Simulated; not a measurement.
System: substitution (removed Ga, added Sc) in AlGaP₂.

The given structure:
```
CELL_PARAMETERS angstrom
3.89610 0.00000 0.00000
0.00000 3.89610 0.00000
0.00000 0.00000 5.50200
ATOMIC_POSITIONS crystal
Al 0.50000 0.50000 0.50000
Ga 0.00000 0.00000 0.00000
P 0.00000 0.50000 0.25120
P 0.50000 0.00000 0.74880
```

Input of one of the runs behind the figure:
```
crystal:
  lattice:
    - [3.8960751429, 3.8960751429, -5.5019999343]
    - [-3.8960751429, 3.8960751429, 5.5019999343]
    - [3.8960751429, -3.8960751429, 5.5019999343]
  atoms:
    - { symbol: Al, position: [0.5, 0.5001721743, 0.4998278257] }
    - { symbol: Al, position: [0.5, -0.0001721743, 0.0001721743] }
    - { symbol: Al, position: [-0.0003443486, -0.0001721743, 0.4998278257] }
    - { symbol: Al, position: [0.0003443486, 0.5001721743, 0.0001721743] }
    - { symbol: Sc, position: [0.0, 0.0, 0.0], spin: 0.2 }
    - { symbol: Ga, position: [0.0, 0.5, 0.5] }
    - { symbol: Ga, position: [0.5, 0.4993008544, -0.0006991456] }
    - { symbol: Ga, position: [0.5, 0.0006991456, 0.5006991456] }
    - { symbol: P, position: [0.750102703, 0.3758966541, 0.625793951] }
    - { symbol: P, position: [0.7398837952, 0.870362348, 0.1304785528], spin: 0.2 }
    - { symbol: P, position: [0.249897297, 0.875691248, 0.625793951] }
    - { symbol: P, position: [0.2601162048, 0.3905947576, 0.1304785528], spin: 0.2 }
    - { symbol: P, position: [0.249897297, 0.374206049, 0.6241033459] }
    - { symbol: P, position: [0.2601162048, 0.8695214472, 0.129637652], spin: 0.2 }
    - { symbol: P, position: [0.7398837952, 0.8695214472, 0.6094052424], spin: 0.2 }
    - { symbol: P, position: [0.750102703, 0.374206049, 0.124308752] }
  host:
    lattice:
      - [3.8960751429, 0.0, 0.0]
      - [0.0, 3.8960751429, 0.0]
      - [0.0, 0.0, 5.5019999343]
    atoms:
      - { symbol: Al, position: [0.5, 0.5, 0.5] }
      - { symbol: Ga, position: [0.0, 0.0, 0.0] }
      - { symbol: P, position: [0.0, 0.5, 0.2511565554] }
      - { symbol: P, position: [0.5, 0.0, 0.7488434446] }
total_charge: -1
basis:
  ecutwfc: 420
  xc_grid: 2
kpoints:
  mp_grid: { grid: [4, 4, 4], shift: [0.5, 0.5, 0.5] }
hamiltonian:
  xc: pbe
scf:
  occupations: { method: gaussian, width: 0.01 }
output:
  forces: true
  stress: false
  eigenvalues: true
  populations: true
  charged_corrections:
    defect_position: [0.0, 0.0, 0.0]
    epsilon: [[11.5754, 0.0, 0.0], [0.0, 11.5754, 0.0], [0.0, 0.0, 11.6347]]
  write_density: true
  write_potential: true
  elf: true
  volumetric_format: npy
magnetization:
  spin_polarized: true
relax:
  adjacent_minimum: "off"
  f_tol: 0.025
  max_steps: 45
```

Run as:
```bash
dft run input.yaml --threads 4 --pin off --max-ram 8192MiB --backend cpu --events-out ev --progress --plain --runs-dir out
```

Calculation: charge states of a point defect in a periodic supercell, each relaxed, energies over the elements' standard states with the Fermi level at the host's valence band top, point-charge and potential alignment terms added, no band filling term, levels over that top; plane waves with PAW datasets; energies extrapolated to zero smearing. Level: PBE, allowed.

host atoms in supercell 16; wave cutoff 420 eV; k mesh 4×4×4; occupations Gaussian; smearing width 0.01 eV; k shift (0.5, 0.5, 0.5) (mesh steps); start displacement 0 Å; defect kind substitution; removed element Ga; added element Sc; defect place (0, 0, 0) (fraction of the host cell vector); host gap 1.632 eV; static dielectric xx yy zz (11.58, 11.58, 11.63).

What does the calculation give for the formation energy of each charge state against the Fermi level?

Of the charges run, 0 is the lowest at every Fermi level in the gap, so no transition level between them lies inside it. Of the charges run, the lowest is 0 at the valence band top, 0 at mid-gap and 0 at the conduction band bottom, 1.63 eV higher. With the Fermi level at mid-gap the formation energy is −0.4 eV against the elements' standard states.

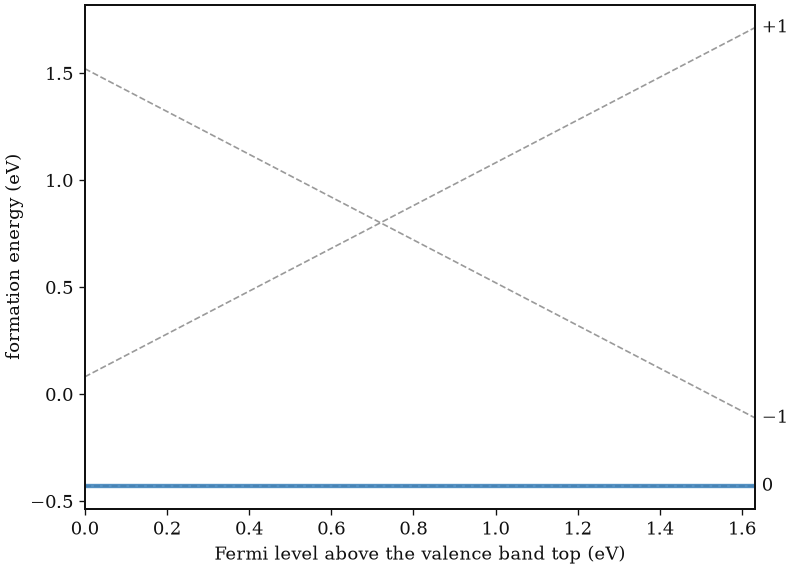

The thick line follows the lowest charge state; the axis spans the host's computed gap.

Caveats: bands overlap; charged cell in a neutralising background; coarse k mesh; narrow smearing for a metal; potential alignment in doubt; small supercell; starting moments lost; symmetry that the supercell leaves at the site kept.

Wall time of the runs with 16 atoms in the input: PBE single point, 5.6 s; PBE relaxation (3 runs), 28 to 81 s each. They ran on 4 threads of Arm Neoverse V2. The times give a sense of scale, and aren't a controlled comparison. The machines were shared with other jobs. The program was a development build.
